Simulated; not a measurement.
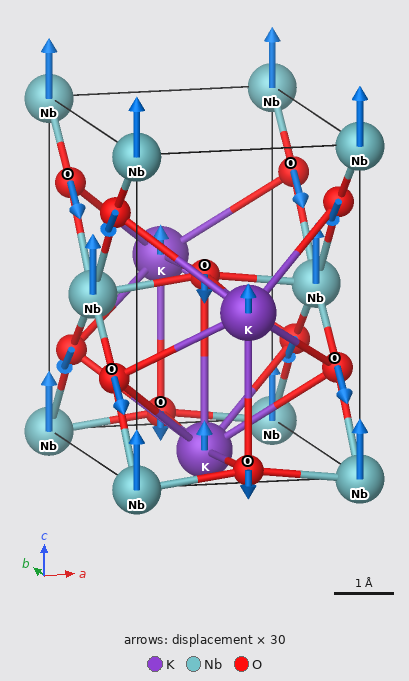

A relaxation of a crystal of KNbO3 (built on the measured structure type). The starting structure is drawn; blue arrows show the displacements (the part carried along by the change of the cell is left out), magnified 30 times.

Style: ball-and-stick. Shown: the conventional cell (2 times the calculation's cell), slightly off an axis. Lengths and directions refer to the drawn axes.

The calculation used an electronic-structure code, DFT, PBEsol, plane waves, PAW. (plane-wave cutoff 420 eV; k-point mesh 6 × 6 × 6; occupations fermi dirac; smearing width 0.02 eV; no spin polarisation; cell and atoms relaxed; force threshold 0.005 eV/Å)

Describe the change and its energy.

The energy falls by 9.8 meV per atom in 8 accepted moves (11 points after the start). Largest force component: 0.064 eV/Å at the start, 0.00026 eV/Å at the end. The pressure goes from −5.04 to −0.01 GPa. The line search rejected the trial step at point 3 of the run, counted from 0. The SCF was repeated twice at an unchanged geometry on a basis and grid sized afresh for the cell, which shifted the energy by 1.6 meV per atom at most. The Nb atom moves most relative to the cell: 0.035 Å along +c. By element the largest moves are Nb 0.035 Å, O 0.028 Å, K 0.017 Å. Cell: a 3.983 → 3.962 Å (−0.5 %), b 5.793 → 5.684 Å (−1.9 %), c 5.829 → 5.703 Å (−2.2 %). Volume −4.5 %. Among the contacts that change: K–O 3.071 → 2.970 Å, Nb–O 2.249 → 2.149 Å, K–Nb 3.606 → 3.531 Å, K–O 2.901 → 2.845 Å. Bond angles that change, for instance: Nb–O–Nb 165.8° → 169.1°, O–Nb–O 165.8° → 169.1°. The space group stays Amm2 (No. 38).
